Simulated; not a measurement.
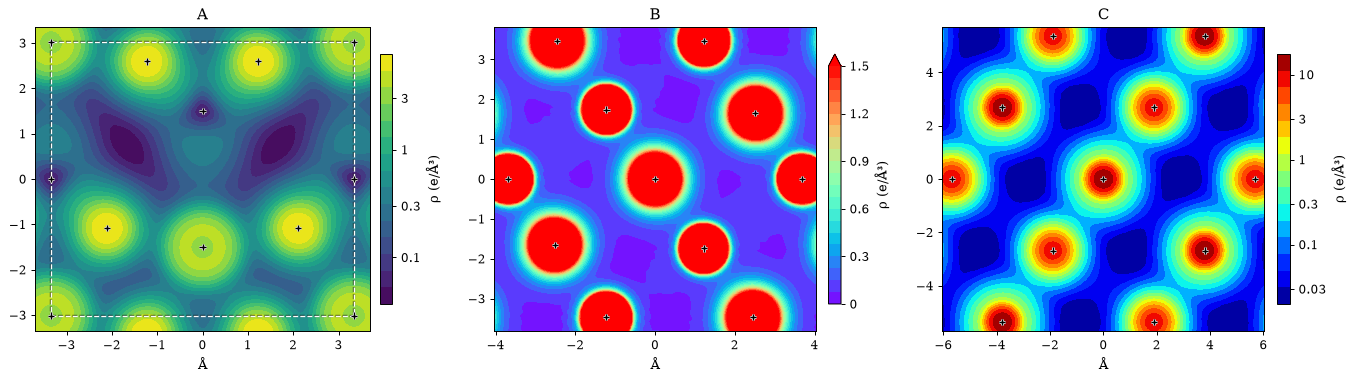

The valence charge density (pseudo) of 3 systems, each on a plane through atoms (crosses mark nuclei in the plane).

Method: DFT PBE, scalar-relativistic, plane waves, PAW.

System 1: NaMg$_{15}$O$_{16}$ (cell with a defect), the (11̄0) plane of the calculation cell. Spin-polarised.

```
CELL_PARAMETERS angstrom
4.25359 -4.25359 4.25359
-4.25359 4.25359 4.25359
-4.25359 -4.25359 -4.25359
ATOMIC_POSITIONS crystal
Na 0.25000 0.75000 0.00000
Mg 0.49902 0.75000 0.75098
Mg 0.75000 0.75000 0.50000
Mg 0.00098 0.99902 0.00000
Mg 0.25000 0.99902 0.75098
Mg 0.00098 0.75000 0.24902
Mg 0.75000 0.25000 0.00000
Mg 0.49902 0.99902 0.49804
Mg 0.74804 0.99902 0.24902
Mg 0.00098 0.25196 0.75098
Mg 0.49902 0.50098 0.00000
Mg 0.25000 0.25000 0.50000
Mg 0.75196 0.50098 0.75098
Mg 0.49902 0.24804 0.24902
Mg 0.00098 0.50098 0.50196
Mg 0.25000 0.50098 0.24902
O 0.25000 0.01203 0.26203
O 0.51203 0.01203 0.00000
O 0.75000 0.00000 0.75000
O 0.00000 0.25000 0.25000
O 0.25000 0.25000 0.00000
O 0.00000 0.00000 0.50000
O 0.75000 0.50000 0.25000
O 0.50000 0.25000 0.75000
O 0.75000 0.25000 0.50000
O 0.98797 0.48797 0.00000
O 0.51203 0.75000 0.26203
O 0.25000 0.48797 0.73797
O 0.75000 0.75000 0.00000
O 0.50000 0.50000 0.50000
O 0.98797 0.75000 0.73797
O 0.25000 0.75000 0.50000
```

System 2: TePb, the (010) plane of the calculation cell. Space group Fm-3m; a cell that goes back to a database of computed crystals (as listed there, or changed since), not necessarily the ambient phase.

System 3: ZrSiO$_{4}$, the (100) plane of the conventional cell. Space group I4₁/amd; a cell that goes back to a database of computed crystals (as listed there, or changed since), not necessarily the ambient phase.

```
Zr Si O
1.0
     6.67752    0.00000    0.00000
     0.00000    6.67752    0.00000
     0.00000    0.00000    6.02347
Zr Si O
4 4 16
Direct
  0.00000 0.00000 0.00000
  0.50000 0.50000 0.50000
  0.00000 0.50000 0.25000
  0.50000 0.00000 0.75000
  0.00000 0.00000 0.50000
  0.50000 0.50000 0.00000
  0.50000 0.00000 0.25000
  0.00000 0.50000 0.75000
  0.00000 0.81624 0.31967
  0.50000 0.31624 0.81967
  0.68376 0.00000 0.06967
  0.18376 0.50000 0.56967
  0.31624 0.00000 0.06967
  0.81624 0.50000 0.56967
  0.00000 0.18376 0.31967
  0.50000 0.68376 0.81967
  0.31624 0.50000 0.18033
  0.81624 0.00000 0.68033
  0.50000 0.18376 0.43033
  0.00000 0.68376 0.93033
  0.00000 0.31624 0.93033
  0.50000 0.81624 0.43033
  0.18376 0.00000 0.68033
  0.68376 0.50000 0.18033
```

Which map belongs to which system?

Panel A is system 3, ZrSiO$_{4}$: the plane holds Zr, Si and O. Si–O (1.64 Å): ρ is about 1.2 e/Å³ halfway. Panel B is system 1, NaMg$_{15}$O$_{16}$: the plane holds Na, Mg and O. Mg–O (2.02 Å): the density is about 0.4 e/Å³ at the midpoint. Panel C is system 2, TePb: the plane holds Te and Pb. Te–Pb (3.28 Å): the density is about 0.18 e/Å³ at the midpoint.

Wall time of the runs: PBE single point (32 atoms), 12 s on 8 threads of Arm Neoverse V1; PBE relaxation (32 atoms), 12 s on 8 threads of Arm Neoverse V2; PBE cell relaxation (12 atoms), 21 s on 8 threads of Arm Neoverse V2. Launch command: `dft run input.yaml --threads 8 --pin off --max-ram 16384MiB --backend cpu --events-out ev --progress --plain --runs-dir out`. Each time covers all that its run computed. The hosts were shared with other jobs. The program was a development build.
